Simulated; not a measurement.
# Ti$_{2}$C: a changed input and its effect

System: Ti$_{2}$C (R-3m, 3 atoms in the cell).
Method of run 1: DFT r2SCAN, scalar-relativistic, plane waves, PAW, no spin polarisation.

The structure derives from a Materials Project entry. Text and figures count atoms from 1; the logs count them from 0 in places.

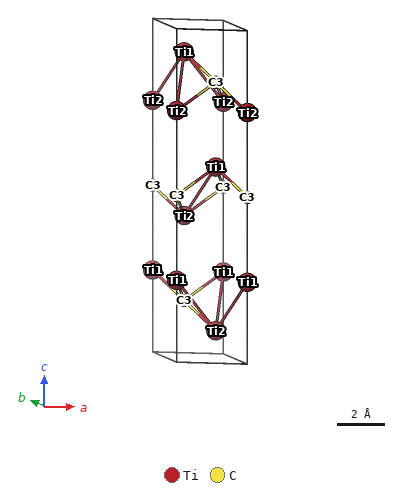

Fig. 1: The structure (ball-and-stick view of the cell 3 times as large as that of the calculation, set on its symmetry axes, seen slightly off an axis; atoms are numbered from 1 in the order of the input).

### Input file, run 1
```yaml
crystal:
  lattice:
    - [1.540698181, 0.8895225095, 4.8137698526]
    - [-1.540698181, 0.8895225095, 4.8137698526]
    - [0.0, -1.779045019, 4.8137698526]
  atoms:
    - { symbol: Ti, position: [0.24549783, 0.24549783, 0.24549783] }
    - { symbol: Ti, position: [0.75450217, 0.75450217, 0.75450217] }
    - { symbol: C, position: [0.5, 0.5, 0.5] }
basis:
  ecutwfc: 500
kpoints:
  mp_grid: { grid: [18, 18, 18] }
hamiltonian:
  xc: r2scan
scf:
  occupations: { method: gaussian, width: 0.1 }
output:
  forces: true
  stress: true
  eigenvalues: true
  populations: true
```

Launched with:
```bash
dft run input.yaml --threads 1 --pin off --max-ram 2560MiB --backend cpu --events-out ev --progress --plain --runs-dir out
```

Hardware: 1 thread of AMD EPYC (Zen 5), 32 GiB of memory available, shared host.

### Output, shortened to warnings, some set-up lines, iterations and results (run 1)
```
Basis set: ecut = 500 eV, 1013 PW (Γ), FFT grids on a1−a3, a2−a3, a3, exchange–correlation on 96×96×160 points (64 copies of the dense FFT grid, shifted against one another)
Symmetry: 12 space group operations
k-points: 580 of 5832
Initial density: superposition of atomic densities (neutral atoms: chi_scale 0, normalization atom), corrected by the library's trained network
[...]
SCF iter   1: F=—  HF=-5262.600444 eV  |F-HF|=—  |Δ(HF+E_count)|=         —  Δρ=1.73e-2  dr2=1.39e-1  dr2_τ=1.71e-1  ethr=1.77e-3  ⟨swp⟩=4.2  Hψ=41406  notcnv=0
SCF iter   2: F=—  HF=-5262.641505 eV  |F-HF|=—  |Δ(HF+E_count)|=   4.11e-2  Δρ=5.49e-3  dr2=1.20e-2  dr2_τ=2.05e-3  ethr=4.98e-4  ⟨swp⟩=2.1  Hψ=21139  notcnv=0  defer=17
SCF iter   3: F=—  HF=-5262.641880 eV  |F-HF|=—  |Δ(HF+E_count)|=   3.75e-4  Δρ=2.78e-3  dr2=2.43e-3  dr2_τ=1.56e-4  ethr=4.30e-5  ⟨swp⟩=2.1  Hψ=13058  notcnv=0  defer=17
SCF iter   4: F=—  HF=-5262.642577 eV  |F-HF|=—  |Δ(HF+E_count)|=   6.97e-4  Δρ=5.36e-4  dr2=2.26e-4  dr2_τ=1.58e-5  ethr=8.69e-6  ⟨swp⟩=2.1  Hψ=13902  notcnv=0  defer=17
SCF iter   5: F=—  HF=-5262.642579 eV  |F-HF|=—  |Δ(HF+E_count)|=   1.53e-6  Δρ=1.50e-4  dr2=9.70e-6  dr2_τ=5.88e-7  ethr=8.08e-7  ⟨swp⟩=2.0  Hψ=13856  notcnv=0  defer=17
SCF iter   6: F=—  HF=-5262.642581 eV  |F-HF|=—  |Δ(HF+E_count)|=   2.43e-6  Δρ=4.45e-5  dr2=5.45e-7  dr2_τ=2.53e-8  ethr=3.46e-8  ⟨swp⟩=2.0  Hψ=13910  notcnv=0  defer=17
SCF iter   7: F=-5262.642582 eV  HF=-5262.642582 eV  |F-HF|=1.74e-9  |Δ(HF+E_count)|=   4.75e-7  Δρ=1.06e-5  dr2=4.52e-8  dr2_τ=1.94e-9  ethr=3.57e-10  ⟨swp⟩=5.5  Hψ=42567  …
SCF 1 converged in 7 iterations: F = -5262.642582 eV  dr2 = 4.52e-8
SCF converged after 7 iterations
Free energy (F): -5262.642582 eV
Harris-Foulkes:  -5262.642582 eV  (|F-HF|=1.74e-9)
Internal energy: -5262.632711 eV  (E = F + TS)
E sigma→0 (E₀):  -5262.637646 eV
Entropy (-TS):   -0.009870 eV (-3.290 meV/atom)
Fermi energy:    13.400280 eV
--- Per-component energies (eV) ---
  E_band       = -322.764759
  E_kinetic    = 635.400984
  E_local      = -1762.393625  (includes V_loc(G=0)·N_el)
  E_nonlocal   = 38.266656
  E_hartree    = 721.144459
  E_xc         = -235.026937
  E_vxc        = -333.433348  (∫ρ·V_xc dr)
  E_paw        = -2212.852144  (= ΣΔE_a)
  E_vpaw       = -364.598513  (= ΣTr[D̂ρ^β])
  E_aug_tail   = 0.000174  (compensation charges beyond the density's cutoff)
  E_vtau       = 21.709410  (kinetic-family band-sum trace: ∫τ·v_τ [+ j·A + Jᵃ·Aᵃ] dr)
  E_ewald      = -2446.640590
  E_core_change = -0.531688  (= ΣΔE_core)
  E_smearing   = -0.009870  (= −TS)
  E_closure    = 0.000000  (closes the sum)
  Σ components = -5262.642582   (vs F -5262.642582, Δ=0.00e0)
--- Forces (eV/Å), atoms counted from 1 ---
  atom   1  Ti     0.00000000    -0.00000000    -0.08365614
  atom   2  Ti     0.00000000     0.00000000     0.08365614
  atom   3  C     -0.00000000    -0.00000000    -0.00000000
  max |Σ_I F_I| component: 3.70e-17 eV/Å
--- Stress (GPa, compression-positive) ---
       -0.594253      -0.000000      -0.000000
       -0.000000      -0.594253      -0.000000
        0.000000      -0.000000      -0.312585
  P = ⅓ Tr σ = -0.5004 GPa (-5.004 kbar)
--- Löwdin populations: 3 sites ---
  site symbol       q [e]
     0     Ti     11.4235
     1     Ti     11.4235
     2      C      4.9263
  spilling = 0.008099 (of n_electrons = 28.000000)
```

Run 2 used a changed input.

### The two runs side by side

| quantity | run 1 | run 2 |
| --- | --- | --- |
| outcome | converged | converged |
| free energy per atom (eV) | −1754.2142 | −1754.2091 |
| energy per atom, smearing taken to zero (eV) | −1754.2125 | −1754.2061 |
| gap on the mesh (eV) | 0.00 | 0.00 |
| pressure (GPa) | −0.50 | −0.35 |
| largest force (eV/Å) | 0.084 | 0.093 |
| SCF iterations | 7 | 7 |
| irreducible k-points | 580 | 32 |
| plane waves at Γ | 1013 | 1013 |
| wall time (shared host) | 15 s | 1.4 s |

What was changed in the input?

The change (lines with − go, lines with + come):
```diff
-  mp_grid: { grid: [18, 18, 18] }
+  mp_grid: { grid: [6, 6, 6] }
-  populations: true
```

The free energy of run 2 is 5.1 meV per atom higher, which measures how much it depends on this numerical setting. The pressure goes from −0.50 to −0.35 GPa. The number of SCF iterations is the same. The irreducible k-points go from 580 to 32.

### Output, shortened to warnings, some set-up lines, iterations and results (run 2)
```
Basis set: ecut = 500 eV, 1013 PW (Γ), FFT grids on a1−a3, a2−a3, a3, exchange–correlation on 96×96×160 points (64 copies of the dense FFT grid, shifted against one another)
Symmetry: 12 space group operations
k-points: 32 of 216
Initial density: superposition of atomic densities (neutral atoms: chi_scale 0, normalization atom), corrected by the library's trained network
[...]
SCF iter   1: F=—  HF=-5262.584393 eV  |F-HF|=—  |Δ(HF+E_count)|=         —  Δρ=1.73e-2  dr2=1.41e-1  dr2_τ=1.72e-1  ethr=1.77e-3  ⟨swp⟩=4.2  Hψ=2323  notcnv=0
SCF iter   2: F=—  HF=-5262.625957 eV  |F-HF|=—  |Δ(HF+E_count)|=   4.16e-2  Δρ=5.32e-3  dr2=1.16e-2  dr2_τ=2.08e-3  ethr=5.02e-4  ⟨swp⟩=2.1  Hψ=1168  notcnv=0  defer=2
SCF iter   3: F=—  HF=-5262.626445 eV  |F-HF|=—  |Δ(HF+E_count)|=   4.88e-4  Δρ=2.70e-3  dr2=2.24e-3  dr2_τ=1.55e-4  ethr=4.14e-5  ⟨swp⟩=2.1  Hψ=727  notcnv=0  defer=2
SCF iter   4: F=—  HF=-5262.627159 eV  |F-HF|=—  |Δ(HF+E_count)|=   7.14e-4  Δρ=5.24e-4  dr2=2.03e-4  dr2_τ=1.52e-5  ethr=8.01e-6  ⟨swp⟩=2.1  Hψ=775  notcnv=0  defer=2
SCF iter   5: F=—  HF=-5262.627159 eV  |F-HF|=—  |Δ(HF+E_count)|=   2.79e-9  Δρ=1.47e-4  dr2=9.11e-6  dr2_τ=4.60e-7  ethr=7.24e-7  ⟨swp⟩=2.0  Hψ=759  notcnv=0  defer=2
SCF iter   6: F=—  HF=-5262.627164 eV  |F-HF|=—  |Δ(HF+E_count)|=   4.62e-6  Δρ=4.27e-5  dr2=5.19e-7  dr2_τ=2.16e-8  ethr=3.25e-8  ⟨swp⟩=2.0  Hψ=764  notcnv=0  defer=2
SCF iter   7: F=-5262.627164 eV  HF=-5262.627164 eV  |F-HF|=5.93e-9  |Δ(HF+E_count)|=   5.12e-7  Δρ=1.18e-5  dr2=6.00e-8  dr2_τ=2.39e-9  ethr=3.57e-10  ⟨swp⟩=5.4  Hψ=2338  …
SCF 1 converged in 7 iterations: F = -5262.627164 eV  dr2 = 6.00e-8
SCF converged after 7 iterations
Free energy (F): -5262.627164 eV
Harris-Foulkes:  -5262.627164 eV  (|F-HF|=5.93e-9)
Internal energy: -5262.609450 eV  (E = F + TS)
E sigma→0 (E₀):  -5262.618307 eV
Entropy (-TS):   -0.017714 eV (-5.905 meV/atom)
Fermi energy:    13.411333 eV
--- Per-component energies (eV) ---
  E_band       = -322.684002
  E_kinetic    = 635.458843
  E_local      = -1762.501476  (includes V_loc(G=0)·N_el)
  E_nonlocal   = 38.292868
  E_hartree    = 721.209055
  E_xc         = -235.030209
  E_vxc        = -333.436048  (∫ρ·V_xc dr)
  E_paw        = -2212.866428  (= ΣΔE_a)
  E_vpaw       = -364.618932  (= ΣTr[D̂ρ^β])
  E_aug_tail   = 0.000174  (compensation charges beyond the density's cutoff)
  E_vtau       = 21.708707  (kinetic-family band-sum trace: ∫τ·v_τ [+ j·A + Jᵃ·Aᵃ] dr)
  E_ewald      = -2446.640590
  E_core_change = -0.531688  (= ΣΔE_core)
  E_smearing   = -0.017714  (= −TS)
  E_closure    = 0.000000  (closes the sum)
  Σ components = -5262.627164   (vs F -5262.627164, Δ=0.00e0)
--- Forces (eV/Å), atoms counted from 1 ---
  atom   1  Ti     0.00000000    -0.00000000    -0.09330247
  atom   2  Ti    -0.00000000     0.00000000     0.09330247
  atom   3  C      0.00000000     0.00000000     0.00000000
  max |Σ_I F_I| component: 1.85e-17 eV/Å
--- Stress (GPa, compression-positive) ---
       -0.646166       0.000000      -0.000000
        0.000000      -0.646166      -0.000000
        0.000000      -0.000000       0.244510
  P = ⅓ Tr σ = -0.3493 GPa (-3.493 kbar)
```
